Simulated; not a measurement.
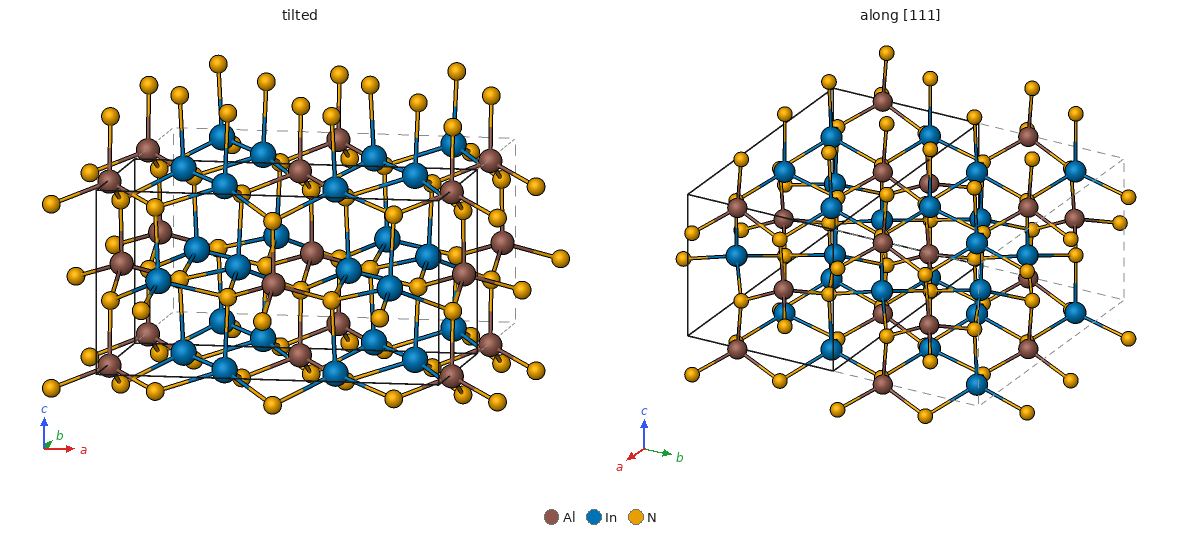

The figure gives a ball-and-stick picture of the atoms, viewed slightly off an axis and along [111]. Shown are 1×2×1 repeats of the conventional unit cell, one of them outlined in solid lines. A few atoms beyond the faces are included.

- Chemical formula AlIn2N3.
- It is base-centred orthorhombic, space group Cmc2_1 (No. 36).
- Cell content 4 Al, 8 In, 12 N; Z = 4.
- Al bonds to four N in a tetrahedral arrangement. Each In atom has four N in a tetrahedral arrangement around it. N takes two kinds of site: 8b with three In and one Al in a distorted tetrahedral arrangement; 4a with two In and two Al in a distorted tetrahedral arrangement.
- The bonds build a three-dimensional framework.

The model was built from a structure listed in the Materials Project. The cell was then strained or its atoms displaced on purpose. The atoms were relaxed in a fixed cell with DFT PBEsol, scalar-relativistic, plane waves, PAW.

Timing: the PBEsol relaxation behind this (12 atoms in its input) needed 4.3 min on 2 threads of Intel Xeon Platinum 8259CL (Skylake/Cascade Lake), with a peak memory of 1 GiB. The host was shared, so the time is rough. The program was a development build.
